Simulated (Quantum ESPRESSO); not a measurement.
Run report: CdTe, single-point calculation

The run: single-point calculation of CdTe (4 atoms in the cell). Method and program: Kohn-Sham DFT of a periodic cell, LDA, GBRV 1.5 LDA, no spin polarisation (Quantum ESPRESSO 7.5).

The structure derives from a Materials Project entry.

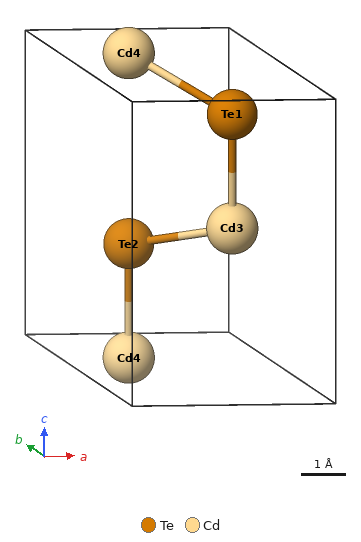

The structure as given in the input (ball-and-stick view of the cell of the calculation, seen at an oblique angle; atoms are numbered from 1 in the order of the input). An atom can appear more than once, as a periodic image. Near neighbours in the periodic cell (some may lie outside the picture): Te has 4 Cd at 2.84 to 2.85 Å; Cd has 4 Te at 2.84 to 2.85 Å.

### Input file
```
&CONTROL
  calculation = 'scf'
  prefix = 'pwscf'
  outdir = './tmp'
  pseudo_dir = './pseudo'
  tstress = .true.
  disk_io = 'nowf'
/
&SYSTEM
  ibrav = 0
  nat = 4
  ntyp = 2
  ecutwfc = 45
  ecutrho = 360
  nbnd = 26
  occupations = 'smearing'
  smearing = 'fd'
  degauss = 0.00367493
/
&ELECTRONS
  conv_thr = 8d-10
  electron_maxstep = 120
  mixing_beta = 0.5
/
ATOMIC_SPECIES
Te   127.6000 te_lda_v1.uspp.F.UPF
Cd   112.4140 cd_lda_v1.uspp.F.UPF
CELL_PARAMETERS angstrom
   4.6332671542    0.0000000000    0.0000000000
  -2.3166335771    4.0125270580    0.0000000000
   0.0000000000    0.0000000000    7.6024321800
ATOMIC_POSITIONS crystal
Te     0.6666666667    0.3333333333    0.8746354400
Te     0.3333333333    0.6666666667    0.3746354400
Cd     0.6666666667    0.3333333333    0.5003645600
Cd     0.3333333333    0.6666666667    0.0003645600
K_POINTS automatic
7 7 4 0 0 0
```

Hardware: 2 threads of Arm Neoverse V1, 24 GiB of memory available, shared host.

Launch command:
```bash
OMP_NUM_THREADS=1 mpirun -n 2 pw.x -nk 2 -in pw.in > pw.out
```

### The program's output
```
This program is part of the open-source Quantum ESPRESSO suite
     for quantum simulation of materials; please cite
         "P. Giannozzi et al., J. Phys.:Condens. Matter 21 395502 (2009);
         "P. Giannozzi et al., J. Phys.:Condens. Matter 29 465901 (2017);
         "P. Giannozzi et al., J. Chem. Phys. 152 154105 (2020);
          URL
     in publications or presentations arising from this work. More details at

     Message from routine setup:
     using ibrav=0 with symmetry is DISCOURAGED, use correct ibrav instead

     K-points division:     npool     =       2
     Subspace diagonalization in iterative solution of the eigenvalue problem:
     a serial algorithm will be used

     G-vector sticks info
     --------------------
     sticks:   dense  smooth     PW     G-vecs:    dense   smooth      PW
     Sum        1903     955    271               110061    38935    5943

     Using Slab Decomposition

     bravais-lattice index     =            0
     lattice parameter (alat)  =       8.7556  a.u.
     unit-cell volume          =     953.7937 (a.u.)^3
     number of atoms/cell      =            4
     number of atomic types    =            2
     number of electrons       =        36.00
     number of Kohn-Sham states=           26
     kinetic-energy cutoff     =      45.0000  Ry
     charge density cutoff     =     360.0000  Ry
     scf convergence threshold =      8.0E-10
     mixing beta               =       0.5000
     number of iterations used =            8  plain     mixing
     Exchange-correlation= SLA  PZ   NOGX NOGC
                           (   1   1   0   0   0   0   0)

     celldm(1)=   8.755606  celldm(2)=   0.000000  celldm(3)=   0.000000
     celldm(4)=   0.000000  celldm(5)=   0.000000  celldm(6)=   0.000000

     crystal axes: (cart. coord. in units of alat)
               a(1) = (   1.000000   0.000000   0.000000 )
               a(2) = (  -0.500000   0.866025   0.000000 )
               a(3) = (   0.000000   0.000000   1.640836 )

     reciprocal axes: (cart. coord. in units 2 pi/alat)
               b(1) = (  1.000000  0.577350 -0.000000 )
               b(2) = (  0.000000  1.154701  0.000000 )
               b(3) = (  0.000000 -0.000000  0.609445 )

     PseudoPot. # 1 for Te read from file:
     te_lda_v1.uspp.F.UPF
     Pseudo is Ultrasoft + core correction, Zval =  6.0
     Generated by new atomic code, or converted to UPF format
     Using radial grid of  891 points,  5 beta functions with:
                l(1) =   0
                l(2) =   0
                l(3) =   1
                l(4) =   1
                l(5) =   2
     Q(r) pseudized with  6 coefficients,  rinner =    1.800   1.800   1.800
                                                       1.800   1.800

     PseudoPot. # 2 for Cd read from file:
     cd_lda_v1.uspp.F.UPF
     Pseudo is Ultrasoft + core correction, Zval = 12.0
     Generated by new atomic code, or converted to UPF format
     Using radial grid of  889 points,  6 beta functions with:
                l(1) =   0
                l(2) =   0
                l(3) =   1
                l(4) =   1
                l(5) =   2
                l(6) =   2
     Q(r) pseudized with  6 coefficients,  rinner =    1.000   1.000   1.000
                                                       1.000   1.000

     atomic species   valence    mass     pseudopotential
     Te                6.00   127.60000     Te( 1.00)
     Cd               12.00   112.41400     Cd( 1.00)

     12 Sym. Ops. (no inversion) found ( 6 have fractional translation)

   Cartesian axes

     site n.     atom                  positions (alat units)
         1        Te     tau(   1) = (   0.5000000   0.2886751   1.4351334  )
         2        Te     tau(   2) = (  -0.0000000   0.5773503   0.6147154  )
         3        Cd     tau(   3) = (   0.5000000   0.2886751   0.8210163  )
         4        Cd     tau(   4) = (  -0.0000000   0.5773503   0.0005982  )

     number of k points=    24  Fermi-Dirac smearing, width (Ry)=  0.0037
                       cart. coord. in units 2pi/alat
        k(    1) = (   0.0000000   0.0000000   0.0000000), wk =   0.0102041
        k(    2) = (   0.0000000   0.0000000   0.1523613), wk =   0.0204082
        k(    3) = (   0.0000000   0.0000000  -0.3047227), wk =   0.0102041
        k(    4) = (   0.0000000   0.1649572   0.0000000), wk =   0.0612245
        k(    5) = (   0.0000000   0.1649572   0.1523613), wk =   0.1224490
        k(    6) = (   0.0000000   0.1649572  -0.3047227), wk =   0.0612245
        k(    7) = (   0.0000000   0.3299144   0.0000000), wk =   0.0612245
        k(    8) = (   0.0000000   0.3299144   0.1523613), wk =   0.1224490
        k(    9) = (   0.0000000   0.3299144  -0.3047227), wk =   0.0612245
        k(   10) = (   0.0000000   0.4948717   0.0000000), wk =   0.0612245
        k(   11) = (   0.0000000   0.4948717   0.1523613), wk =   0.1224490
        k(   12) = (   0.0000000   0.4948717  -0.3047227), wk =   0.0612245
        k(   13) = (   0.1428571   0.2474358   0.0000000), wk =   0.0612245
        k(   14) = (   0.1428571   0.2474358   0.1523613), wk =   0.1224490
        k(   15) = (   0.1428571   0.2474358  -0.3047227), wk =   0.0612245
        k(   16) = (   0.1428571   0.4123930   0.0000000), wk =   0.1224490
        k(   17) = (   0.1428571   0.4123930   0.1523613), wk =   0.2448980
        k(   18) = (   0.1428571   0.4123930  -0.3047227), wk =   0.1224490
        k(   19) = (   0.1428571   0.5773503   0.0000000), wk =   0.0612245
        k(   20) = (   0.1428571   0.5773503   0.1523613), wk =   0.1224490
        k(   21) = (   0.1428571   0.5773503  -0.3047227), wk =   0.0612245
        k(   22) = (   0.2857143   0.4948717   0.0000000), wk =   0.0612245
        k(   23) = (   0.2857143   0.4948717   0.1523613), wk =   0.1224490
        k(   24) = (   0.2857143   0.4948717  -0.3047227), wk =   0.0612245

     Dense  grid:   110061 G-vectors     FFT dimensions: (  54,  54,  90)

     Smooth grid:    38935 G-vectors     FFT dimensions: (  40,  40,  64)

     Initial potential from superposition of free atoms

     starting charge      34.9996, renormalised to      36.0000

     negative rho (up, down):  4.243E-02 0.000E+00
     Starting wfcs are   26 randomized atomic wfcs

     Self-consistent Calculation

     iteration #  1     ecut=    45.00 Ry     beta= 0.50
     Davidson diagonalization with overlap
     ethr =  1.00E-02,  avg # of iterations =  4.1

     Threshold (ethr) on eigenvalues was too large:
     Diagonalizing with lowered threshold

     Davidson diagonalization with overlap
     ethr =  4.46E-04,  avg # of iterations =  2.0

     negative rho (up, down):  4.121E-02 0.000E+00

     total energy              =    -282.17226689 Ry
     estimated scf accuracy    <       0.15726952 Ry

     iteration #  2     ecut=    45.00 Ry     beta= 0.50
     Davidson diagonalization with overlap
     ethr =  4.37E-04,  avg # of iterations =  2.2

     negative rho (up, down):  4.174E-02 0.000E+00

     total energy              =    -282.21762901 Ry
     estimated scf accuracy    <       0.01312970 Ry

     iteration #  3     ecut=    45.00 Ry     beta= 0.50
     Davidson diagonalization with overlap
     ethr =  3.65E-05,  avg # of iterations =  4.3

     negative rho (up, down):  4.207E-02 0.000E+00

     total energy              =    -282.21883463 Ry
     estimated scf accuracy    <       0.00139653 Ry

     iteration #  4     ecut=    45.00 Ry     beta= 0.50
     Davidson diagonalization with overlap
     ethr =  3.88E-06,  avg # of iterations =  4.2

     negative rho (up, down):  4.208E-02 0.000E+00

     total energy              =    -282.21898187 Ry
     estimated scf accuracy    <       0.00011866 Ry

     iteration #  5     ecut=    45.00 Ry     beta= 0.50
     Davidson diagonalization with overlap
     ethr =  3.30E-07,  avg # of iterations =  6.0

     negative rho (up, down):  4.213E-02 0.000E+00

     total energy              =    -282.21907914 Ry
     estimated scf accuracy    <       0.00000149 Ry

     iteration #  6     ecut=    45.00 Ry     beta= 0.50
     Davidson diagonalization with overlap
     ethr =  4.15E-09,  avg # of iterations =  9.2

     negative rho (up, down):  4.220E-02 0.000E+00

     total energy              =    -282.21908508 Ry
     estimated scf accuracy    <       0.00000070 Ry

     iteration #  7     ecut=    45.00 Ry     beta= 0.50
     Davidson diagonalization with overlap
     ethr =  1.94E-09,  avg # of iterations =  2.0

     negative rho (up, down):  4.219E-02 0.000E+00

     total energy              =    -282.21908519 Ry
     estimated scf accuracy    <       0.00000026 Ry

     iteration #  8     ecut=    45.00 Ry     beta= 0.50
     Davidson diagonalization with overlap
     ethr =  7.12E-10,  avg # of iterations =  2.0

     negative rho (up, down):  4.219E-02 0.000E+00

     total energy              =    -282.21908523 Ry
     estimated scf accuracy    <          5.6E-09 Ry

     iteration #  9     ecut=    45.00 Ry     beta= 0.50
     Davidson diagonalization with overlap
     ethr =  1.56E-11,  avg # of iterations =  6.8

     negative rho (up, down):  4.219E-02 0.000E+00

     total energy              =    -282.21908524 Ry
     estimated scf accuracy    <          9.8E-10 Ry

     iteration # 10     ecut=    45.00 Ry     beta= 0.50
     Davidson diagonalization with overlap
     ethr =  2.73E-12,  avg # of iterations =  2.9

     negative rho (up, down):  4.219E-02 0.000E+00

     End of self-consistent calculation

          k = 0.0000 0.0000 0.0000 (  4855 PWs)   bands (ev):

    -6.6876  -6.3068  -3.7032  -3.6964  -3.6964  -3.6545  -3.6545  -3.4829
    -3.4829  -3.4495  -3.4495  -3.1589   0.0860   3.6602   3.6602   4.3464
     4.4214   4.4214   4.8466   5.8391   8.8470   8.8470   9.0485  10.0196
    10.0196  11.6945

          k = 0.0000 0.0000 0.1524 (  4867 PWs)   bands (ev):

    -6.6311  -6.3608  -3.6914  -3.6914  -3.6648  -3.6618  -3.6618  -3.4771
    -3.4771  -3.4534  -3.4534  -3.3030   0.5501   3.0797   3.7593   3.7593
     4.2949   4.2949   5.8843   5.9579   8.8225   8.9619   8.9619   9.7600
     9.7600  10.8493

          k = 0.0000 0.0000-0.3047 (  4902 PWs)   bands (ev):

    -6.4948  -6.4948  -3.6777  -3.6777  -3.6777  -3.6777  -3.5310  -3.5310
    -3.4644  -3.4644  -3.4644  -3.4644   1.6696   1.6696   4.0137   4.0137
     4.0137   4.0137   6.1995   6.1995   9.2982   9.2982   9.2982   9.2982
     9.4471   9.4471

          k = 0.0000 0.1650 0.0000 (  4862 PWs)   bands (ev):

    -6.6238  -6.2783  -3.6907  -3.6835  -3.6540  -3.6371  -3.6357  -3.4892
    -3.4825  -3.4589  -3.4466  -3.1219   0.1755   2.7939   3.1491   3.4196
     4.1922   4.2710   5.9425   6.6280   8.4853   9.1198   9.2610   9.8833
    10.5215  10.9655

          k = 0.0000 0.1650 0.1524 (  4883 PWs)   bands (ev):

    -6.5718  -6.3265  -3.6792  -3.6775  -3.6458  -3.6447  -3.6215  -3.4810
    -3.4767  -3.4663  -3.4513  -3.2550   0.5888   2.5766   2.9696   3.5276
     3.9194   4.1253   6.4381   6.7320   8.4399   9.0803   9.2857   9.4904
    10.2388  10.8608

          k = 0.0000 0.1650-0.3047 (  4878 PWs)   bands (ev):

    -6.4473  -6.4473  -3.6619  -3.6619  -3.6613  -3.6613  -3.5195  -3.5195
    -3.4635  -3.4635  -3.4380  -3.4380   1.5450   1.5450   3.3799   3.3799
     3.8083   3.8083   6.8811   6.8811   8.6046   8.6046   9.7132   9.7132
     9.8225   9.8225

          k = 0.0000 0.3299 0.0000 (  4852 PWs)   bands (ev):

    -6.4719  -6.2212  -3.6652  -3.6587  -3.5988  -3.5984  -3.5274  -3.4977
    -3.4748  -3.4547  -3.4398  -3.0329   0.2960   1.6785   1.9522   2.9773
     3.7214   3.9441   6.6431   6.9290   8.6906   9.1327   9.4739  10.6411
    10.9682  11.1233

          k = 0.0000 0.3299 0.1524 (  4863 PWs)   bands (ev):

    -6.4323  -6.2544  -3.6576  -3.6499  -3.6097  -3.6074  -3.5215  -3.4951
    -3.4702  -3.4455  -3.4274  -3.1367   0.4887   1.4592   2.1856   3.0974
     3.6417   3.7742   6.5089   7.0807   8.5297   8.9726   9.7874  10.2626
    10.8753  11.3339

          k = 0.0000 0.3299-0.3047 (  4884 PWs)   bands (ev):

    -6.3402  -6.3402  -3.6349  -3.6349  -3.6286  -3.6286  -3.5072  -3.5072
    -3.4584  -3.4584  -3.3156  -3.3156   0.9369   0.9369   2.9651   2.9651
     3.4119   3.4119   6.9035   6.9035   8.4821   8.4821  10.3724  10.3724
    10.5329  10.5329

          k = 0.0000 0.4949 0.0000 (  4860 PWs)   bands (ev):

    -6.3332  -6.1915  -3.6483  -3.6440  -3.5700  -3.5619  -3.5254  -3.4960
    -3.4606  -3.4327  -3.2449  -2.9977   0.1636   0.8305   1.7652   2.6802
     3.1580   3.7025   6.7318   6.8674   8.4413   9.5058   9.5871  10.6065
    11.4844  12.5826

          k = 0.0000 0.4949 0.1524 (  4862 PWs)   bands (ev):

    -6.3088  -6.2083  -3.6446  -3.6325  -3.5863  -3.5797  -3.5173  -3.4917
    -3.4579  -3.4387  -3.2187  -3.0455   0.1357   0.6042   2.1935   2.8065
     3.3288   3.5214   6.4092   6.8303   8.4992   8.8030   9.9130  10.3651
    11.8220  12.2515

          k = 0.0000 0.4949-0.3047 (  4850 PWs)   bands (ev):

    -6.2548  -6.2548  -3.6245  -3.6245  -3.6052  -3.6052  -3.4995  -3.4995
    -3.4499  -3.4499  -3.1430  -3.1430   0.2660   0.2660   3.0176   3.0176
     3.1379   3.1379   6.5406   6.5406   8.1808   8.1808  10.9541  10.9541
    11.2839  11.2839

          k = 0.1429 0.2474 0.0000 (  4865 PWs)   bands (ev):

    -6.5157  -6.2358  -3.6698  -3.6668  -3.6122  -3.6114  -3.5532  -3.4948
    -3.4847  -3.4678  -3.4391  -3.0566   0.2893   2.1142   2.1303   2.9537
     3.8725   3.8978   6.6903   7.3638   8.3790   8.9811   9.6232   9.7843
    10.8442  11.2671

          k = 0.1429 0.2474 0.1524 (  4872 PWs)   bands (ev):

    -6.4722  -6.2735  -3.6614  -3.6587  -3.6191  -3.6186  -3.5399  -3.4886
    -3.4732  -3.4688  -3.4394  -3.1708   0.5663   1.7976   2.3817   3.0354
     3.7017   3.7651   6.7827   7.4238   8.4837   8.9246   9.3355   9.6801
    10.8123  11.0352

          k = 0.1429 0.2474-0.3047 (  4860 PWs)   bands (ev):

    -6.3700  -6.3700  -3.6441  -3.6441  -3.6336  -3.6336  -3.5103  -3.5103
    -3.4619  -3.4619  -3.3574  -3.3574   1.1685   1.1685   3.0543   3.0543
     3.3569   3.3569   7.3282   7.3282   8.4403   8.4403   9.6375   9.6375
    10.4960  10.4960

          k = 0.1429 0.4124 0.0000 (  4871 PWs)   bands (ev):

    -6.3673  -6.1959  -3.6532  -3.6426  -3.5808  -3.5768  -3.5077  -3.4886
    -3.4704  -3.4475  -3.3248  -2.9805   0.2745   1.1360   1.8309   2.3808
     3.3675   3.4150   7.2448   7.5439   8.3717   9.2311   9.5037  10.8326
    10.9726  11.3397

          k = 0.1429 0.4124 0.1524 (  4859 PWs)   bands (ev):

    -6.3387  -6.2171  -3.6415  -3.6392  -3.5935  -3.5870  -3.5059  -3.4938
    -3.4652  -3.4515  -3.2900  -3.0513   0.3077   0.9024   2.1969   2.5328
     3.2046   3.5027   6.8628   7.5621   8.6239   8.8917   9.5436  10.2386
    10.9883  11.5295

          k = 0.1429 0.4124-0.3047 (  4860 PWs)   bands (ev):

    -6.2742  -6.2742  -3.6241  -3.6241  -3.6102  -3.6102  -3.5015  -3.5015
    -3.4582  -3.4582  -3.1881  -3.1881   0.5205   0.5205   2.7560   2.7560
     3.1444   3.1444   7.0692   7.0692   8.6041   8.6041  10.0838  10.0838
    10.8035  10.8035

          k = 0.1429 0.5774 0.0000 (  4858 PWs)   bands (ev):

    -6.2874  -6.1923  -3.6495  -3.6310  -3.5676  -3.5595  -3.5156  -3.4912
    -3.4651  -3.4395  -3.1449  -3.0016   0.2121   0.6772   1.8206   2.3327
     2.9592   3.2368   7.4334   7.4441   8.1059   9.6058   9.7284  10.8299
    11.3811  12.4138

          k = 0.1429 0.5774 0.1524 (  4862 PWs)   bands (ev):

    -6.2697  -6.2022  -3.6362  -3.6296  -3.5846  -3.5747  -3.5090  -3.4881
    -3.4627  -3.4461  -3.1273  -3.0259   0.1420   0.4684   2.1008   2.6071
     2.9956   3.2521   6.8964   7.4107   8.6691   8.7707   9.3279  11.0734
    11.4883  12.0600

          k = 0.1429 0.5774-0.3047 (  4854 PWs)   bands (ev):

    -6.2320  -6.2320  -3.6169  -3.6169  -3.6031  -3.6031  -3.4953  -3.4953
    -3.4561  -3.4561  -3.0801  -3.0801   0.1914   0.1914   2.5552   2.5552
     3.2199   3.2199   6.8542   6.8542   8.5234   8.5234  10.1267  10.1267
    11.7041  11.7041

          k = 0.2857 0.4949 0.0000 (  4875 PWs)   bands (ev):

    -6.2633  -6.1973  -3.6556  -3.6081  -3.5776  -3.5643  -3.4926  -3.4897
    -3.4746  -3.4514  -3.1222  -2.9764   0.3449   0.6710   1.6543   2.2403
     2.8441   2.8634   7.7829   8.0147   8.3405   9.8806  10.2981  10.5410
    10.9260  11.6094

          k = 0.2857 0.4949 0.1524 (  4844 PWs)   bands (ev):

    -6.2498  -6.2030  -3.6402  -3.6122  -3.5903  -3.5741  -3.4909  -3.4894
    -3.4710  -3.4598  -3.1020  -2.9989   0.2539   0.4828   1.7921   2.5997
     2.6668   3.1615   7.4322   7.8534   8.3180   9.6061   9.6967  10.4840
    11.2534  11.4468

          k = 0.2857 0.4949-0.3047 (  4840 PWs)   bands (ev):

    -6.2224  -6.2224  -3.6109  -3.6109  -3.6027  -3.6027  -3.4895  -3.4895
    -3.4678  -3.4678  -3.0518  -3.0518   0.2537   0.2537   2.1661   2.1661
     3.2664   3.2664   7.1260   7.1260   9.2522   9.2522   9.7701   9.7701
    11.0407  11.0407

     the Fermi energy is     4.6614 ev

!    total energy              =    -282.21908524 Ry
     estimated scf accuracy    <          4.3E-10 Ry
     smearing contrib. (-TS)   =      -0.00001025 Ry
     internal energy E=F+TS    =    -282.21907499 Ry

     The total energy is F=E-TS. E is the sum of the following terms:
     one-electron contribution =     -96.55703871 Ry
     hartree contribution      =      72.56519644 Ry
     xc contribution           =    -106.69503483 Ry
     ewald contribution        =    -151.53219789 Ry

     convergence has been achieved in  10 iterations

     Computing stress (Cartesian axis) and pressure

     negative rho (up, down):  4.219E-02 0.000E+00
          total   stress  (Ry/bohr**3)                   (kbar)     P=      -25.33
  -0.00017171   0.00000000  -0.00000000          -25.26        0.00       -0.00
   0.00000000  -0.00017171  -0.00000000            0.00      -25.26       -0.00
  -0.00000000  -0.00000000  -0.00017324           -0.00       -0.00      -25.49

=------------------------------------------------------------------------------=
   JOB DONE.
=------------------------------------------------------------------------------=
```

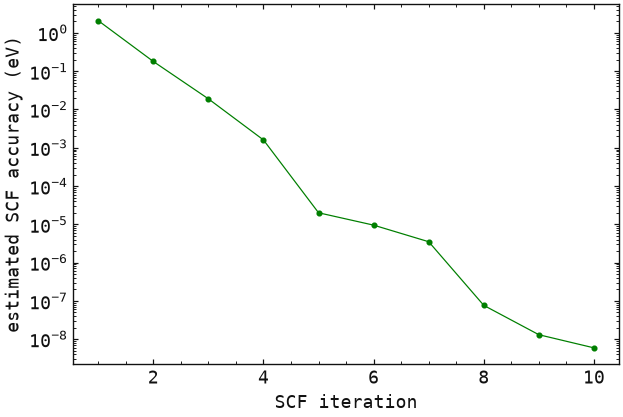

Convergence of the self-consistent field: estimated SCF accuracy against the iteration. The field takes 10 iterations in all.

### Results in brief

- outcome: converged
- space group (tolerance 0.01 Å): P6₃mc (186)
- electrons treated: 36
- free energy: −3839.7863 eV
- Fermi energy: 4.661 eV
- gap on the k-point mesh: 0.43 eV
- pressure: −2.53 GPa
- wall time: 43 s (CPU time 86 s)
- peak memory: 0.56 GiB

Notes on the run: negative rho.
